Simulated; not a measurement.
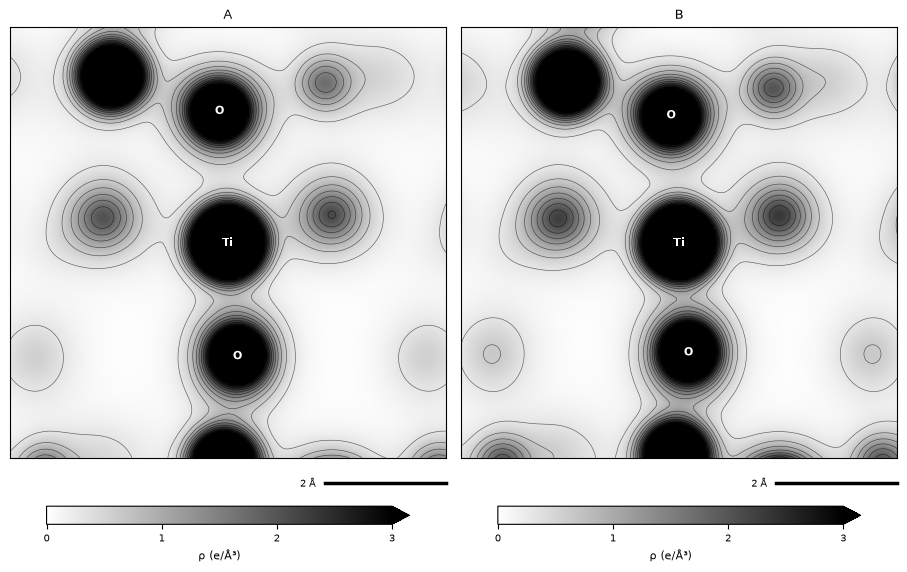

TiO₂. The valence charge density (pseudo) of two cells that differ in size, on the (100) plane of each (indices in the axes of the calculation cell), at one length scale and on one colour scale; one has 11.5 and the other 12.7 Å³ an atom.

Computed with Kohn-Sham DFT of a periodic cell, r2SCAN with D4, built-in PAW.

**Which is the denser cell? Describe the effect of the change.**

Panel B is the smaller cell, by 10 % in volume. From the larger cell to the smaller, one Ti–O contact goes from 1.89 to 1.83 Å, and the density at its midpoint from 0.81 to 0.95 e/Å³; the pressure goes from −14 to 7 GPa; the Kohn–Sham gap goes from 3.0 eV to 3.4 eV.

Timing: of two timed runs behind this (r2SCAN+D4 single point; inputs of 12 atoms), the shorter needed 60 s of wall time and the longer 67 s, on 2 threads of Arm Neoverse V1. The hosts were shared with other jobs. The program was a development build.
